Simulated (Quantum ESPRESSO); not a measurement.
**Energy of CuI along an even scaling of the cell**

System: CuI (P4/nmm, 4 atoms in the cell).
Method: Kohn-Sham DFT of a periodic cell, LDA, GBRV 1.5 LDA, no spin polarisation (Quantum ESPRESSO 7.5).

The 7 runs differ only in the geometry, by an even scaling of the cell at fixed fractional positions. The structure derives from a Materials Project entry.

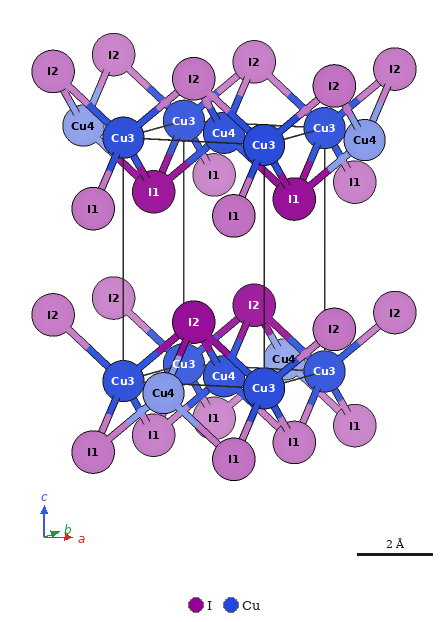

Figure 1. The structure of run 4 (ball-and-stick view of the cell of the calculation, seen slightly off an axis; neighbours outside the cell are drawn fainter; atoms are numbered from 1 in the order of the input).

### Input of run 4
```
&CONTROL
  calculation = 'scf'
  prefix = 'pwscf'
  outdir = './tmp'
  pseudo_dir = './pseudo'
  tstress = .true.
  disk_io = 'nowf'
/
&SYSTEM
  ibrav = 0
  nat = 4
  ntyp = 2
  ecutwfc = 56
  ecutrho = 448
  nbnd = 36
  occupations = 'smearing'
  smearing = 'fd'
  degauss = 0.00367493
/
&ELECTRONS
  conv_thr = 8d-10
  electron_maxstep = 120
  mixing_beta = 0.5
/
ATOMIC_SPECIES
I    126.9045 i_lda_v1.uspp.F.UPF
Cu    63.5460 cu_lda_v1.2.uspp.F.UPF
CELL_PARAMETERS angstrom
   4.0901961900    0.0000000000    0.0000000000
   0.0000000000    4.0901961900    0.0000000000
   0.0000000000    0.0000000000    6.5514580400
ATOMIC_POSITIONS crystal
I      0.0000000000    0.5000000000    0.7430343600
I      0.5000000000    0.0000000000    0.2569656400
Cu     0.0000000000    0.0000000000    0.0000000000
Cu     0.5000000000    0.5000000000    0.0000000000
K_POINTS automatic
7 7 4 0 0 0
```

Command:
```bash
OMP_NUM_THREADS=1 mpirun -n 2 pw.x -nk 2 -in pw.in > pw.out
```

Run 3 differs from it as follows:
```diff
-   4.0901961900    0.0000000000    0.0000000000
-   0.0000000000    4.0901961900    0.0000000000
-   0.0000000000    0.0000000000    6.5514580400
+   4.0627443817    0.0000000000    0.0000000000
+   0.0000000000    4.0627443817    0.0000000000
+   0.0000000000    0.0000000000    6.5074871981
```

### Results, with one run withheld

| run | volume per atom (Å³) | free energy per atom, from the lowest run given (meV) | pressure (GPa) | gap on the mesh (eV) |
| --- | --- | --- | --- | --- |
| 1 | 25.757 | 0.00 | −0.78 | 1.50 |
| 2 | 26.305 | 4.04 | −1.80 | 1.46 |
| 3 | 26.853 | ? | ? | ? |
| 4 | 27.401 | 21.98 | −3.62 | 1.39 |
| 5 | 27.949 | 35.10 | −4.29 | 1.36 |
| 6 | 28.497 | 50.53 | −4.95 | 1.33 |
| 7 | 29.045 | 67.95 | −5.46 | 1.30 |

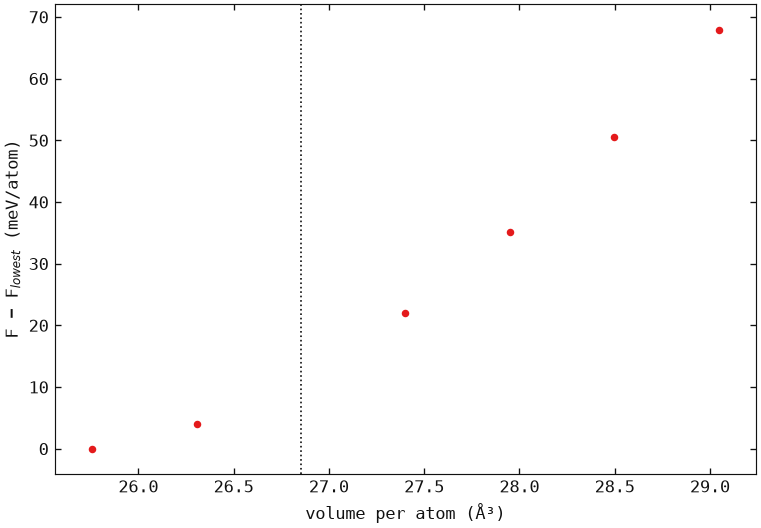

Figure 2. Free energy per atom of the runs given; the dotted line marks run 3.

What should run 3 give?

A cubic polynomial in V^(−2/3) (the Birch–Murnaghan form), fitted to the 6 runs given, misses them by at most 0.01 meV per atom. With x = V^(−2/3) − 0.10989 Å⁻², it reads F = 23.085 − 8271.9 x + 7.0179e+05 x² + 3.7164e+06 x³ (meV per atom). At run 3 it gives 11.50 meV per atom, and the run itself gives 11.49. The slope of the fit gives a pressure −dF/dV of −2.64 GPa there, and the run prints −2.76 GPa. The two needn't agree exactly: the fit is approximate, and the printed stress carries an error of its own. The fit has no minimum inside this range. The gap on the mesh goes, without turning, from 1.50 eV in run 1 to 1.30 eV in run 7; run 3 has 1.42 eV. These are gaps of this functional on this mesh, which can miss the band edges; they aren't the measured gap.

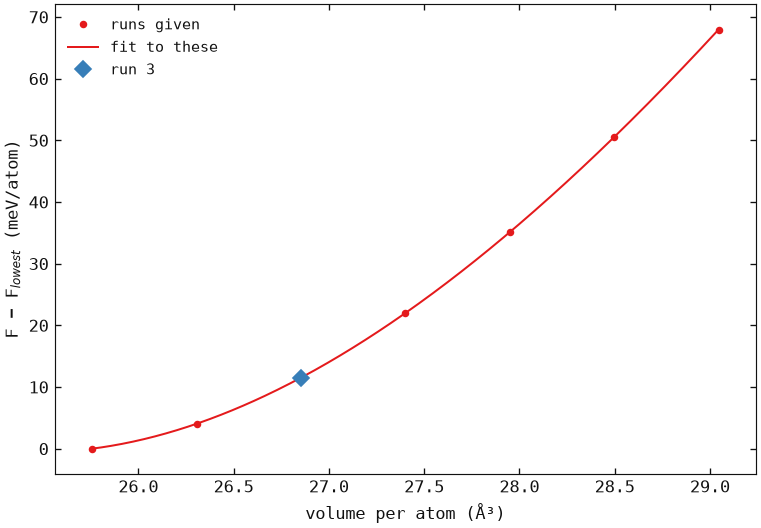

Figure 3. The fit and the withheld run.

### Some lines of the output (run 3)
```
[...]
     total energy              =    -936.06908354 Ry
     total energy              =    -936.48462898 Ry
     total energy              =    -936.51122151 Ry
     total energy              =    -936.51178959 Ry
     total energy              =    -936.51221400 Ry
     total energy              =    -936.51238541 Ry
     total energy              =    -936.51237439 Ry
     total energy              =    -936.51238626 Ry
     total energy              =    -936.51238819 Ry
     the Fermi energy is     7.2213 ev
!    total energy              =    -936.51238820 Ry
     The total energy is F=E-TS. E is the sum of the following terms:
     Computing stress (Cartesian axis) and pressure
          total   stress  (Ry/bohr**3)                   (kbar)     P=      -27.56
```

Time and hardware: 7 timed runs behind this (LDA single point; inputs of 4 atoms) took 40 to 57 s of wall time each (median 45 s), on 2 MPI ranks of Intel Xeon 6975P-C (Granite Rapids). The hosts were shared with other jobs.
